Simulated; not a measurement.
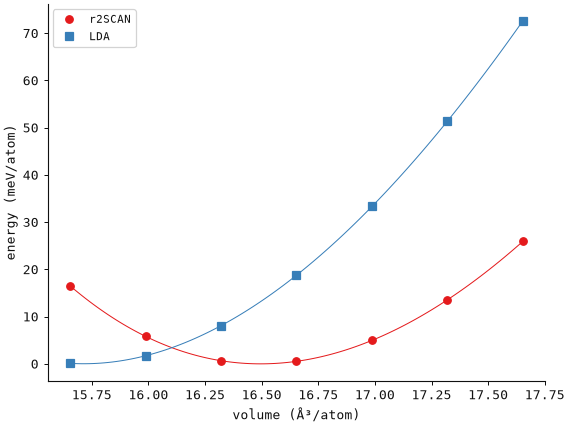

The figure shows the energy against volume, with one curve for each functional, for TiAl (space group P-6m2).

Calculation: plane-wave DFT, no spin polarisation; energies at scaled volumes of the given cell, shape and fractions fixed, counted from the fit's minimum, third-order Birch-Murnaghan fit. All runs: no spin polarisation.

k mesh 11×11×6; occupations Fermi–Dirac; smearing width 0.05 eV; potentials built-in PAW.

Settings that differ: r2SCAN: density cutoff 2000 eV, wave cutoff 500 eV; LDA: density cutoff 1680 eV, wave cutoff 420 eV.

Order the curves by fitted equilibrium volume, smallest first.

Answer. LDA 15.714, r2SCAN 16.495 Å³/atom.

Order the curves by fitted bulk modulus, smallest first.

Answer. r2SCAN 113.7, LDA 117.4 GPa.

Limits of the calculation: the fit and the printed pressures may not fully agree, or the minimum may lie near the end of the range (LDA); the atomic fractions, and in a volume scan the shape, are frozen while scaling, which makes layered, chain and framework solids too stiff.

Wall times with 2 atoms in the input: LDA single point (7 runs), 1.1 to 1.9 s each; r2SCAN single point (7 runs), 3.1 to 4.1 s each; LDA equation of state, 9.5 s; r2SCAN equation of state, 24 s. They ran on 2 threads of Arm Neoverse V1 or Arm Neoverse V2. Each time covers all that its run computed. The hosts were shared, and the program was a development build.
